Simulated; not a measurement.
System: PtS₂.

Input

```
crystal:
  lattice:
    - [3.1888795282, 0.0, 0.0]
    - [-1.5944397641, 3.0685007567, 0.0]
    - [0.0, 0.0, 5.0388]
  atoms:
    - { symbol: Pt, position: [0.0, 0.0, 0.0] }
    - { symbol: S, position: [0.3333333333, 0.6666666667, 0.25] }
    - { symbol: S, position: [0.6666666667, 0.3333333333, 0.75] }
basis:
  ecutwfc: 420
kpoints:
  mp_grid: { grid: [12, 12, 8] }
hamiltonian:
  xc: pbesol
scf:
  occupations: { method: gaussian, width: 0.05 }
output:
  forces: true
  stress: true
  eigenvalues: true
  write_density: true
  write_potential: true
  elf: true
  volumetric_format: npy
```

Run with:

```sh
dft run input.yaml --threads 1 --pin off --max-ram 2560MiB --backend cpu --events-out ev --progress --plain --runs-dir out
```

Below, planes, directions and counts refer to the conventional cell (a = 6.14 Å, b = 3.19 Å, c = 5.04 Å, α = 90.00°, β = 90.00°, γ = 90.00°).

Space group C2/m; changed on purpose from its base cell (strain -0.1000 x Voigt [1, 0, 0, 0, 0, 0], atoms carried along); not relaxed (largest force 1.3 eV/Å); computed pressure about 19 GPa in this cell.

These are results of DFT PBEsol, scalar-relativistic, plane waves, PAW, not measurements.

Q: What can the converged valence pseudo-density and electron localisation function tell about the bonding?

A: Pt–S (2.40 Å): the density is about 0.66 e/Å³ at the midpoint; the ELF peaks at about 0.85 in the valence shell of S, 0.8 Å from its nucleus, and is about 0.45 at the midpoint.

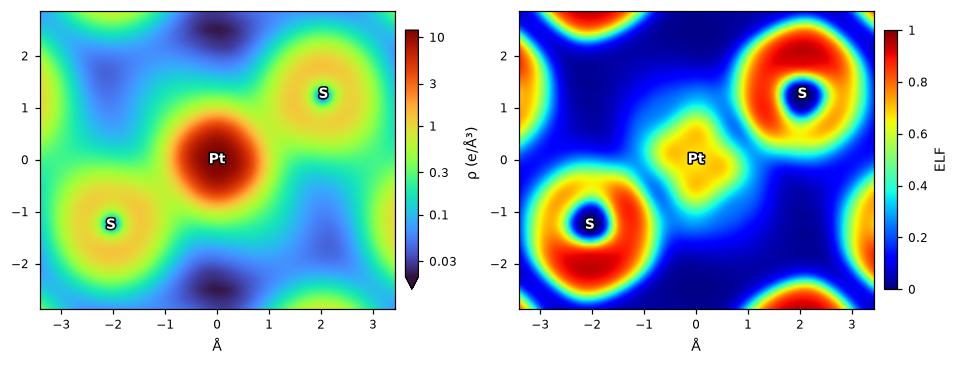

Computed valence pseudo-density and electron localisation function on the (010) plane of the conventional cell, in this order. 

In a PAW calculation such maps are meaningful between the atoms, not at the nuclei.

Run time: the PBEsol single point behind this (3 atoms in its input) took 21 s on one thread of Arm Neoverse V1, with a peak memory of 0.48 GiB. The host was shared with other jobs. The program was a development build.
